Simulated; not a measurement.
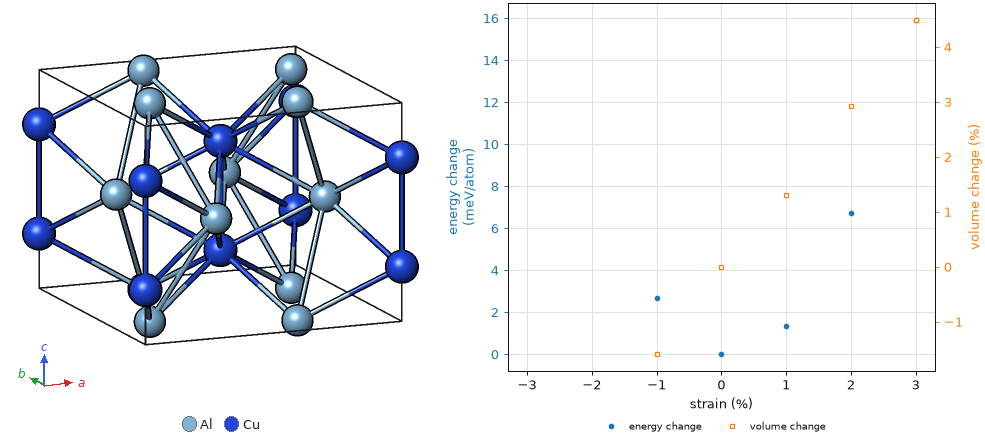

Plotted: energy change and volume change against strain for Al₂Cu, space group I4/mcm (No. 140). The cell is drawn beside the plot.

Cell as given: a = 6.052 Å, b = 6.052 Å, c = 4.883 Å, α = 90.00°, β = 90.00°, γ = 90.00°; 12 atoms.

How it was computed, with an electronic-structure code: energy, stress and cell of a relaxed crystal along a series of strains, atoms and what the cell freedom names relaxed within the symmetry; plane waves with PAW datasets, Γ-centred k mesh; energies extrapolated to zero smearing. Level: PBE, no spin polarisation.

wave cutoff 420 eV; k mesh 6×6×8; occupations Gaussian; smearing width 0.1 eV; strain kind biaxial in the ab plane; cell freedom length and tilt of c free.

The points at strain −3 % and −2 % are left out of the plot. What values does the calculation give there?

```csv
strain (%),energy change (meV/atom),volume change (%)
-3,18.53,-2.89
-2,9.22,-2.57
```

Keep in mind: given cell holds a small stress on this mesh.

Wall times with 12 atoms in the input: PBE single point, 14 s on one thread of Intel Xeon 6975P-C (Granite Rapids); PBE cell relaxation (6 runs), 2.3 to 3.4 min each on one thread of Arm Neoverse V2. Each time covers all that its run computed. The hosts were shared with other jobs. The program was a development build.
